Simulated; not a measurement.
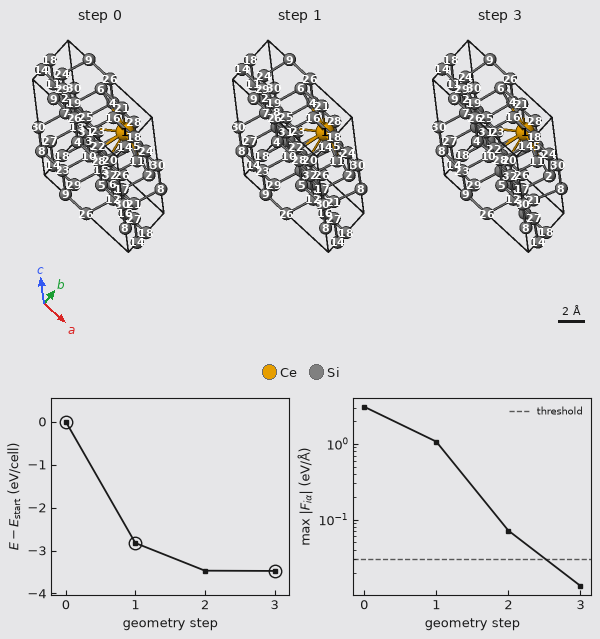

Frames of a relaxation of a defect cell of composition CeSi31, marked on the history of the run. The picture is a ball-and-stick view of the cell of the calculation (origin shifted), seen slightly off an axis.

These are results of DFT PBE+U, scalar-relativistic, plane waves, PAW, not measurements.

The input:
```yaml
crystal:
  lattice:
    - [5.4700936576, -5.4700936576, 5.4700936576]
    - [-5.4700936576, 5.4700936576, 5.4700936576]
    - [-5.4700936576, -5.4700936576, -5.4700936576]
  atoms:
    - { symbol: Ce, position: [0.25, 0.0, 0.5] }
    - { symbol: Si, position: [0.5, 0.0, 0.25] }
    - { symbol: Si, position: [0.75, 0.0, 0.0] }
    - { symbol: Si, position: [0.0, 0.25, 0.5] }
    - { symbol: Si, position: [0.25, 0.25, 0.25] }
    - { symbol: Si, position: [0.0, 0.0, 0.75] }
    - { symbol: Si, position: [0.75, 0.5, 0.5] }
    - { symbol: Si, position: [0.5, 0.25, 0.0] }
    - { symbol: Si, position: [0.75, 0.25, 0.75] }
    - { symbol: Si, position: [0.0, 0.5, 0.25] }
    - { symbol: Si, position: [0.5, 0.75, 0.5] }
    - { symbol: Si, position: [0.25, 0.5, 0.0] }
    - { symbol: Si, position: [0.75, 0.75, 0.25] }
    - { symbol: Si, position: [0.5, 0.5, 0.75] }
    - { symbol: Si, position: [0.0, 0.75, 0.0] }
    - { symbol: Si, position: [0.25, 0.75, 0.75] }
    - { symbol: Si, position: [0.25, 0.75, 0.0] }
    - { symbol: Si, position: [0.5, 0.75, 0.75] }
    - { symbol: Si, position: [0.75, 0.75, 0.5] }
    - { symbol: Si, position: [0.0, 0.0, 1.0] }
    - { symbol: Si, position: [0.25, 0.0, 0.75] }
    - { symbol: Si, position: [0.0, 0.75, 0.25] }
    - { symbol: Si, position: [0.75, 0.25, 0.0] }
    - { symbol: Si, position: [0.5, 0.0, 0.5] }
    - { symbol: Si, position: [0.75, 0.0, 0.25] }
    - { symbol: Si, position: [0.0, 0.25, 0.75] }
    - { symbol: Si, position: [0.5, 0.5, 0.0] }
    - { symbol: Si, position: [0.25, 0.25, 0.5] }
    - { symbol: Si, position: [0.75, 0.5, 0.75] }
    - { symbol: Si, position: [0.5, 0.25, 0.25] }
    - { symbol: Si, position: [0.0, 0.5, 0.5] }
    - { symbol: Si, position: [0.25, 0.5, 0.25] }
  host:
    lattice:
      - [0.0, 2.7350468288, 2.7350468288]
      - [2.7350468288, 0.0, 2.7350468288]
      - [2.7350468288, 2.7350468288, 0.0]
    atoms:
      - { symbol: Si, position: [0.25, 0.25, 0.25] }
      - { symbol: Si, position: [0.0, 0.0, 0.0] }
basis:
  ecutwfc: 420
  xc_grid: 2
kpoints:
  mp_grid: { grid: [2, 2, 2], shift: [0.5, 0.5, 0.5] }
hamiltonian:
  xc: pbe
  hubbard: { sites: [{ species: Ce, l: f, u_eff: 5.0 }] }
scf:
  occupations: { method: gaussian, width: 0.02 }
output:
  forces: true
  stress: false
  eigenvalues: true
  charged_corrections:
    defect_position: [0.25, 0.0, 0.5]
    epsilon: [[12.9837, 0.0, 0.0], [0.0, 12.9837, 0.0], [0.0, 0.0, 12.9837]]
relax:
  adjacent_minimum: "off"
  f_tol: 0.03
  max_steps: 40
```

Launched with:
```bash
dft run input.yaml --threads 8 --pin off --max-ram 16384MiB --backend cpu --events-out ev --progress --plain --runs-dir out
```

Describe the path.

The energy falls by 3.475 eV per cell of the calculation in 3 geometry steps. The largest force component goes from 3.1 to 0.013 eV/Å. The largest moves, 0.37 Å, are those of Si21, Si22, Si24 and Si28. Si22 goes along [−1 −1 −1]. Ce stays in place. The lattice vectors keep their values. Near-neighbour distances that change, for instance: Ce1–Si21 2.369 → 2.735 Å, Ce1–Si10 3.868 → 3.937 Å, Si10–Si22 2.369 → 2.327 Å, Si10–Si23 2.369 → 2.343 Å. Bond angles that change, for instance: Si24–Si2–Si25 109.5° → 101.4°, Ce1–Si24–Si2 109.5° → 101.8°, Si2–Si24–Si9 109.5° → 115.9°. The run took 19 s on 8 threads of Arm Neoverse V1, on a shared host, peak memory 1.1 GiB. From step 0 to 1: Si atoms move most (0.20 Å), energy −2.825 eV per cell of the calculation. From step 1 to 3: Si atoms move most (0.17 Å), energy −0.650 eV per cell of the calculation.
